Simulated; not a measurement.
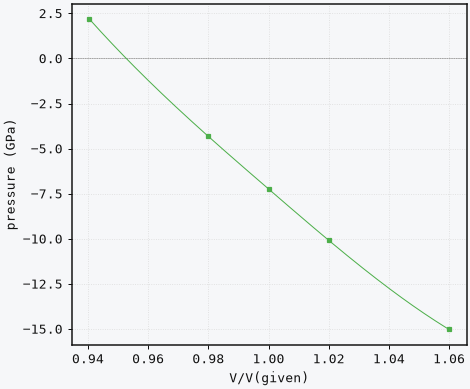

The figure shows the pressure against V/V(given) for TiCo, space group Pm-3m (No. 221).

Structure:
```yaml
crystal:
  lattice:
    - [2.98611, 0.00000, 0.00000]
    - [0.00000, 2.98611, 0.00000]
    - [0.00000, 0.00000, 2.98611]
  atoms:
    - { symbol: Ti, position: [0.00000, 0.00000, 0.00000] }
    - { symbol: Co, position: [0.50000, 0.50000, 0.50000] }
```

How it was computed, with an electronic-structure code: periodic Kohn-Sham DFT of a crystal at fixed atoms, scaled to the stated factor times the given cell; pressure positive in compression. Level: PBEsol, collinear spin. The state reached is ferromagnetic.

| setting | value |
| --- | --- |
| method | frozen-core PAW |
| relativity | scalar |
| k mesh | 11×11×11 |
| occupations | Fermi–Dirac |
| smearing width | 0.03 eV |
| wave cutoff | 420 eV |
| PAW set | soft_2 |

V(given) is 13.31 Å³/atom.

From this curve and the settings, what does the calculation give for the cell moment at the same points?

The cell moment rises from 0.497 μB at V/V(given) 0.941 to 0.900 μB at 1.060.

| V/V(given) | cell moment (μB) |
| --- | --- |
| 0.941 | 0.497 |
| 0.980 | 0.797 |
| 1.000 | 0.865 |
| 1.020 | 0.884 |
| 1.060 | 0.900 |

Limits of the calculation: PAW files made with PBE; the moment on Co can depend on the start.

Timing: 5 timed runs behind this (inputs of 2 atoms) needed 8.2 to 22 s of wall time each (median 9.1 s), on one thread of Arm Neoverse V1. Launch command: `dft run input.yaml --threads 1 --pin off --max-ram 3072MiB --backend cpu --events-out ev --progress --plain --runs-dir out`. The hosts were shared, so the times are rough. The program was a development build.
